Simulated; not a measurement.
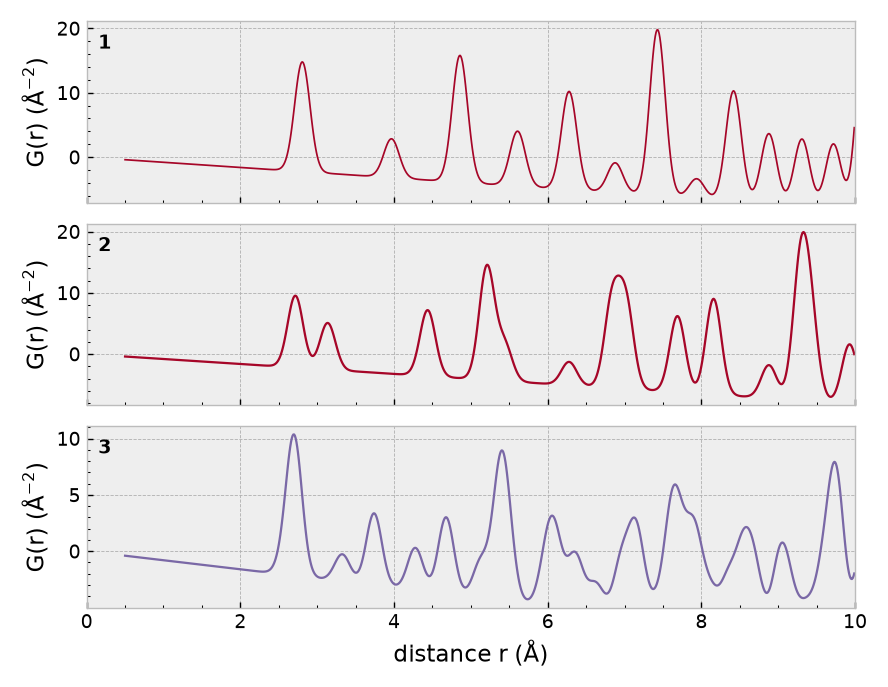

Computed X-ray G(r), with each pair weighted by the product of the atomic numbers (X-ray weights at Q = 0) and a uniform peak width σ = 0.10 Å. No termination ripples are included.

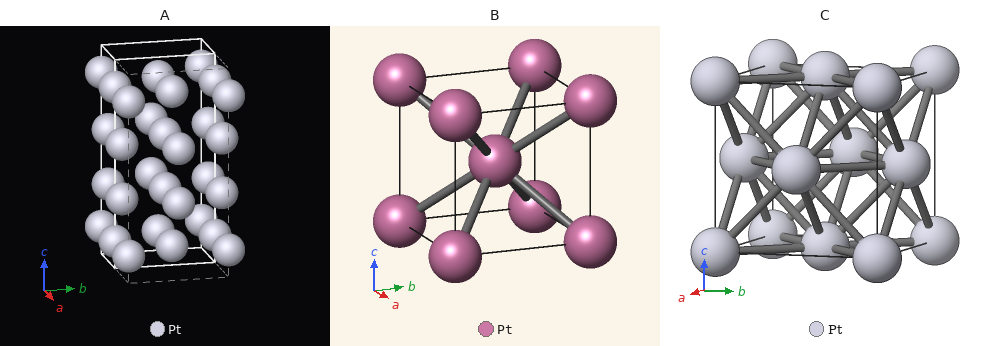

Candidate polymorphs:

A. Pt, a = 2.692 Å, b = 4.703 Å, c = 9.892 Å, α = 90.00°, β = 90.00°, γ = 90.00°, Fmmm

B. Pt, a = 3.140 Å, b = 3.140 Å, c = 3.140 Å, α = 90.00°, β = 90.00°, γ = 90.00°, Im-3m

C. Pt, a = 3.970 Å, b = 3.970 Å, c = 3.970 Å, α = 90.00°, β = 90.00°, γ = 90.00°, Fm-3m

Origins: A, coordinates from a relaxation with DFT PBEsol, scalar-relativistic, plane waves, PAW; the starting structure was generated, so it need not be a known form of this composition; B, the geometry relaxed with the program, DFT r2SCAN, scalar-relativistic, plane waves, PAW; C, the end point of a relaxation with the program, DFT PBE, scalar-relativistic, plane waves, PAW.

**Match each curve to its structure.**

curve 1 is C (Pt, first clear peaks at 2.81 Å (Pt–Pt) and 3.97 Å (Pt–Pt)); curve 2 is B (Pt, first clear peaks at 2.72 Å (Pt–Pt) and 3.14 Å (Pt–Pt)); curve 3 is A (Pt, first clear peaks at 2.70 Å (Pt–Pt) and 3.33 Å (Pt–Pt)).

Wall-clock times: PBE cell relaxation, 12 s; r2SCAN cell relaxation, 31 s; PBEsol cell relaxation (2 atoms), 4.9 min. They ran on one thread (processor not recorded). Each time covers all that its run computed. The program was a development build.
